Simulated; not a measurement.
System: CaTl, space group Pm-3m (No. 221), 2 atoms in the cell, a database entry, rescaled.

```yaml
crystal:
  lattice:
    - [3.81508, 0.00000, 0.00000]
    - [0.00000, 3.81508, 0.00000]
    - [0.00000, 0.00000, 3.81508]
  atoms:
    - { symbol: Ca, position: [0.00000, 0.00000, 0.00000] }
    - { symbol: Tl, position: [0.50000, 0.50000, 0.50000] }
```

Method: DFT with PBE, PAW plane waves, no spin polarisation, 9×9×9 k mesh.

Predict the main features of the band structure and density of states. The path is Γ–X–M–Γ–R–X–R–M.

A metal: 3 bands cross the Fermi level along this path. Bands cross the Fermi level on every line of the path. At X the nearest levels lie 3.44 eV below and 1.53 eV above the Fermi level. The density of states at the Fermi level is about 1 per eV and cell (mean within 0.25 eV), or 0.51 per atom.

Spin-orbit coupling is left out, which matters for Tl.

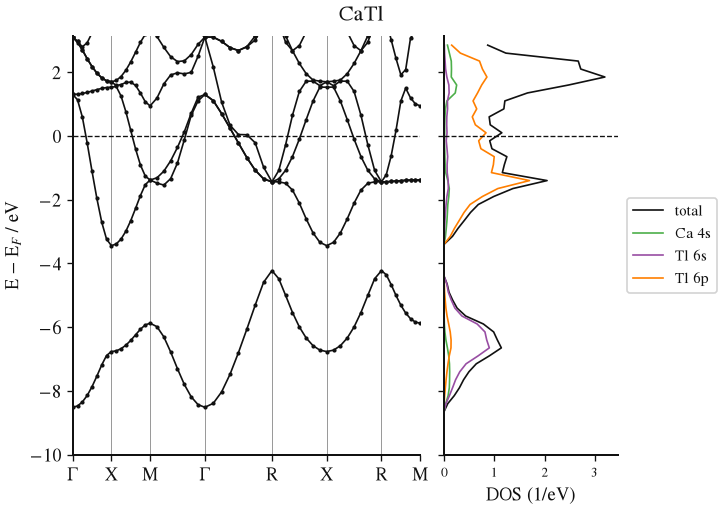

Band structure and density of states. Energies are counted from the Fermi level. The path runs straight from each named point to the next. The partial curves are projected on Löwdin-orthogonalised atomic shells; they sum to less than the total at higher energies, where shells without a projector contribute.

The run behind this (2 atoms in its input) took 6.1 s of wall time on one thread (processor not recorded). The program was a development build.
